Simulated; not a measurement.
Consider BeGa15O24 (cell with a defect).

Input

```
crystal:
  lattice:
    - [-4.758272212, -1.5236597458, -5.647789082]
    - [-6.1387136056, 4.5709792375, -0.0036362686]
    - [1.3804413936, 6.0946389833, -5.6441528134]
  atoms:
    - { symbol: Be, position: [0.6513369376, 0.6661267869, 0.6632391443], spin: 0.143 }
    - { symbol: Ga, position: [0.9013369376, 0.4161267869, 0.4132391443] }
    - { symbol: Ga, position: [0.1513369376, 0.1661267869, 0.1632391443] }
    - { symbol: Ga, position: [0.4013369376, 0.9161267869, 0.9132391443] }
    - { symbol: Ga, position: [0.5986630624, 0.0838732131, 0.0867608557] }
    - { symbol: Ga, position: [0.8486630624, 0.8338732131, 0.8367608557] }
    - { symbol: Ga, position: [0.0986630624, 0.5838732131, 0.5867608557] }
    - { symbol: Ga, position: [0.3486630624, 0.3338732131, 0.3367608557] }
    - { symbol: Ga, position: [0.4655860505, 0.7154504276, 0.3298086919] }
    - { symbol: Ga, position: [0.7155860505, 0.4654504276, 0.0798086919] }
    - { symbol: Ga, position: [0.9655860505, 0.2154504276, 0.8298086919] }
    - { symbol: Ga, position: [0.2155860505, 0.9654504276, 0.5798086919] }
    - { symbol: Ga, position: [0.7844139495, 0.0345495724, 0.4201913081] }
    - { symbol: Ga, position: [0.0344139495, 0.7845495724, 0.1701913081] }
    - { symbol: Ga, position: [0.2844139495, 0.5345495724, 0.9201913081] }
    - { symbol: Ga, position: [0.5344139495, 0.2845495724, 0.6701913081] }
    - { symbol: O, position: [0.5001417276, 0.4923260322, 0.7557909077], spin: 0.143 }
    - { symbol: O, position: [0.7501417276, 0.2423260322, 0.5057909077] }
    - { symbol: O, position: [0.0001417276, 0.9923260322, 0.2557909077] }
    - { symbol: O, position: [0.2501417276, 0.7423260322, 0.0057909077] }
    - { symbol: O, position: [0.7498582724, 0.2576739678, 0.9942090923] }
    - { symbol: O, position: [0.9998582724, 0.0076739678, 0.7442090923] }
    - { symbol: O, position: [0.2498582724, 0.7576739678, 0.4942090923] }
    - { symbol: O, position: [0.4998582724, 0.5076739678, 0.2442090923] }
    - { symbol: O, position: [0.4113006766, 0.9351414593, 0.1514690746] }
    - { symbol: O, position: [0.6613006766, 0.6851414593, 0.9014690746], spin: 0.143 }
    - { symbol: O, position: [0.9113006766, 0.4351414593, 0.6514690746], spin: 0.143 }
    - { symbol: O, position: [0.1613006766, 0.1851414593, 0.4014690746] }
    - { symbol: O, position: [0.8386993234, 0.8148585407, 0.5985309254], spin: 0.143 }
    - { symbol: O, position: [0.0886993234, 0.5648585407, 0.3485309254] }
    - { symbol: O, position: [0.3386993234, 0.3148585407, 0.0985309254] }
    - { symbol: O, position: [0.5886993234, 0.0648585407, 0.8485309254] }
    - { symbol: O, position: [0.0712500617, 0.5982023859, 0.819160726] }
    - { symbol: O, position: [0.3212500617, 0.3482023859, 0.569160726] }
    - { symbol: O, position: [0.5712500617, 0.0982023859, 0.319160726] }
    - { symbol: O, position: [0.8212500617, 0.8482023859, 0.069160726] }
    - { symbol: O, position: [0.1787499383, 0.1517976141, 0.930839274] }
    - { symbol: O, position: [0.4287499383, 0.9017976141, 0.680839274], spin: 0.143 }
    - { symbol: O, position: [0.6787499383, 0.6517976141, 0.430839274], spin: 0.143 }
    - { symbol: O, position: [0.9287499383, 0.4017976141, 0.180839274] }
  host:
    lattice:
      - [6.1387136056, -1.5236597458, 0.0036362686]
      - [6.1387136056, 1.5236597458, 0.0036362686]
      - [-1.3804413936, 0.0, 5.6441528134]
    atoms:
      - { symbol: Ga, position: [0.3412681378, 0.3412681378, 0.6854239181] }
      - { symbol: Ga, position: [0.6587318622, 0.6587318622, 0.3145760819] }
      - { symbol: Ga, position: [0.9094817609, 0.9094817609, 0.2046052577] }
      - { symbol: Ga, position: [0.0905182391, 0.0905182391, 0.7953947423] }
      - { symbol: O, position: [0.5037661201, 0.5037661201, 0.7440673647] }
      - { symbol: O, position: [0.4962338799, 0.4962338799, 0.2559326353] }
      - { symbol: O, position: [0.826778932, 0.826778932, 0.4372302488] }
      - { symbol: O, position: [0.173221068, 0.173221068, 0.5627697512] }
      - { symbol: O, position: [0.1652737762, 0.1652737762, 0.1095892123] }
      - { symbol: O, position: [0.8347262238, 0.8347262238, 0.8904107877] }
basis:
  ecutwfc: 420
  xc_grid: 2
kpoints:
  mp_grid: { grid: [2, 2, 2], shift: [0.5, 0.5, 0.5] }
hamiltonian:
  xc: pbesol
scf:
  occupations: { method: gaussian, width: 0.02 }
  lower_state_search: "off"
output:
  forces: true
  stress: false
  eigenvalues: true
  populations: true
  charged_corrections:
    defect_position: [0.65133694, 0.66612679, 0.66323914]
    epsilon:
      - [11.0639, 0.0, -0.7599]
      - [0.0, 10.9229, 0.0]
      - [-0.7599, 0.0, 13.5993]
  write_density: true
  write_potential: true
  elf: true
  volumetric_format: npy
magnetization:
  spin_polarized: true
relax:
  adjacent_minimum: "off"
  f_tol: 0.03
  max_steps: 40
```

Run with:

```sh
dft run input.yaml --threads 8 --pin off --max-ram 16384MiB --backend cpu --events-out ev --progress --plain --runs-dir out
```

The fields are those of the run's last geometry, not of the input's.

Spin-polarised.

All numbers below come from an electronic-structure code, DFT PBEsol, scalar-relativistic, plane waves, PAW.

Q: What can the converged valence pseudo-density and electron localisation function tell about the bonding?

A: Ga–O (1.83 Å): the density is about 0.86 e/Å³ at the midpoint; the ELF peaks at about 0.80 in the valence shell of O, 0.6 Å from its nucleus, and is about 0.40 at the midpoint.
Ga–O (1.86 Å): ρ at the midpoint is about 0.8 e/Å³; the ELF peaks at about 0.80 in the valence shell of O, 0.6 Å from its nucleus, and is about 0.40 at the midpoint.
Ga–O (1.95 Å): ρ is about 0.66 e/Å³ halfway; the ELF peaks at about 0.85 in the valence shell of O, 0.6 Å from its nucleus, and is about 0.35 at the midpoint.
Ga–O (1.95 Å): ρ at the midpoint is about 0.66 e/Å³; the ELF peaks at about 0.85 in the valence shell of O, 0.6 Å from its nucleus, and is about 0.35 at the midpoint.

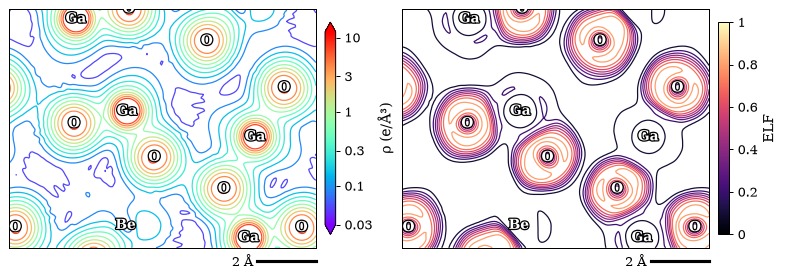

Computed valence pseudo-density and electron localisation function on the (111) plane of the calculation cell, in this order. 

Core electrons are frozen (PAW), and the valence fields are smoothed inside the atomic spheres.

Timing: the PBEsol relaxation behind this (40 atoms in its input) needed 6.6 min (wall time) on 8 threads of Arm Neoverse V2, with a peak memory of 3.4 GiB. The machine was shared, so the time is rough. The program was a development build.
